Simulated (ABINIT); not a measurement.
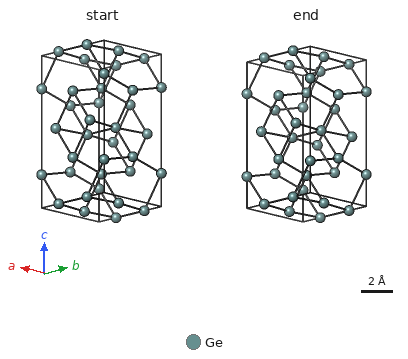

The structure of a crystal of Ge (set up in Fmmm) before (left) and after (right) a relaxation, at one scale.

A ball-and-stick model of the conventional cell (4 times the calculation's cell), seen from a free direction. Lengths and directions refer to the drawn axes.

The run lets cell and atoms move.

Theory: ABINIT, Kohn-Sham DFT of a periodic cell, PBEsol, JTH PAW PBE v2.0.

Input
```
# Pseudopotentials
pp_dirpath "./"
pseudos "Ge.GGA_PBE-JTH.xml"

# Structure
acell 3*1.0
rprim
     0.0000000000     5.4532582669     9.6672057953
     4.9709189016     0.0000000000     9.6672057953
     4.9709189016     5.4532582669     0.0000000000
ntypat 1
znucl 32
natom 4
typat 1 1 1 1
xcart
     4.9709189016     7.9234751966     9.6672057953
     4.9709189016     2.9830413371     9.6672057953
     4.9709189016     5.4532582669     4.2174732035
     4.9709189016     5.4532582669    15.1169383872
chkprim 0
chksymtnons 0
tolsym 1.0e-6

# Plane-wave basis
ecut 598.650497 eV
pawecutdg 44.0
pawxcdev 0
pawovlp -1

# k points
kptopt 1
ngkpt 4 4 4
nshiftk 1
shiftk 0.0 0.0 0.0

# Exchange and correlation
ixc -116133

# Bands and occupations
nband 34
occopt 3
tsmear 0.05 eV

# SCF cycle
nstep 100
tolvrs 1.0e-9

# Output
iomode 3
prtwf 0
prtden 0
prteig 0
prtebands 0
enunit 1

# Relaxation
ionmov 2
ntime 60
tolmxf 0.0005
optcell 2
dilatmx 1.08
ecutsm 0.5
```

Command:
```bash
abinit run.abi > log 2>&1
```

Describe what moved and what it gained.

Answer. The run was cut off at its time limit before it had confirmed the relaxation, so the last structure need not be the relaxed one. The energy falls by 25.0 meV per atom in 6 geometry steps. Largest force component: 0.17 eV/Å at the start, 0.055 eV/Å at the end. Pressure: −3.46 GPa at the start and −0.10 GPa at the end. The largest moves relative to the cell, 0.008 Å, are those of Ge atoms. The volume changes by −4.7 %, with a 5.261 → 5.140 Å (−2.3 %), b 5.771 → 5.859 Å (+1.5 %), c 10.231 → 9.831 Å (−3.9 %). Among the contacts that change: Ge–Ge 2.734 → 2.667 Å, Ge–Ge 2.710 → 2.649 Å, Ge–Ge 2.644 → 2.583 Å, Ge–Ge 2.614 → 2.666 Å. Bond angles that change, for instance: Ge–Ge–Ge 109.5° → 106.5°, Ge–Ge–Ge 70.5° → 73.5°. The space group stays Fmmm (No. 69).

Timing: the PBEsol cell relaxation behind this (4 atoms in its input) was stopped at its time limit after 35 min of wall time on one thread of Arm Neoverse V2. The host was shared with other jobs.
